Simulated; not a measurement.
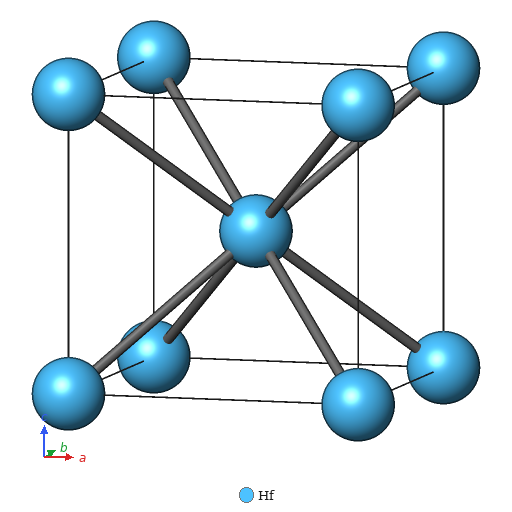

System: Hf, space group Im-3m (No. 229). The picture shows the conventional cell.

The given structure:
```
Hf
1.0
    -1.80500    1.80500    1.80500
     1.80500   -1.80500    1.80500
     1.80500    1.80500   -1.80500
Hf
1
Direct
  0.00000 0.00000 0.00000
```

Method: periodic Kohn-Sham DFT of a crystal at fixed atoms, scaled to the stated factor times the given cell; pressure positive in compression, energy less spherical unpolarised free atoms. Level: PBEsol.

- method: all-electron LAPW
- relativity: scalar
- k mesh: 16×16×16
- occupations: Fermi–Dirac
- smearing width: 0.08 eV
- basis error target: 1 (meV/atom)
- nucleus: Gaussian

V(given) is 23.52 Å³/atom.

What does the calculation give for the energy less free atoms and pressure against V/V(given)? The V/V(given) takes the values 0.96, 0.99, 1.02, 1.06.

The energy less free atoms rises from −7.7234 eV/atom at V/V(given) 0.96 to −7.5842 eV/atom at 1.06. The pressure falls from −5.609 GPa at V/V(given) 0.96 to −12.784 GPa at 1.06.

```tsv
V/V(given)	energy less free atoms (eV/atom)	pressure (GPa)
0.96	-7.7234	-5.609
0.99	-7.6930	-8.125
1.02	-7.6523	-10.311
1.06	-7.5842	-12.784
```

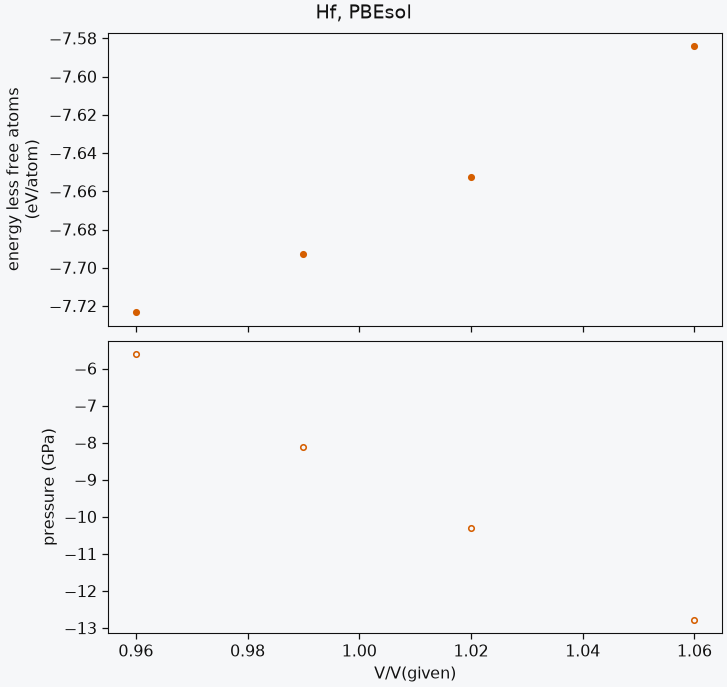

Keep in mind: no spin-orbit coupling on heavy atoms; the volumes run don't bracket the minimum of the energy, so any equilibrium value is extrapolated.

Cost: 4 timed runs behind this needed 18 to 19 s of wall time each, on one thread of Arm Neoverse V1. Launch command: `dft run input.yaml --threads 1 --pin off --max-ram 3072MiB --backend cpu --events-out ev --progress --plain --runs-dir out`. The hosts were shared, and the program was a development build.
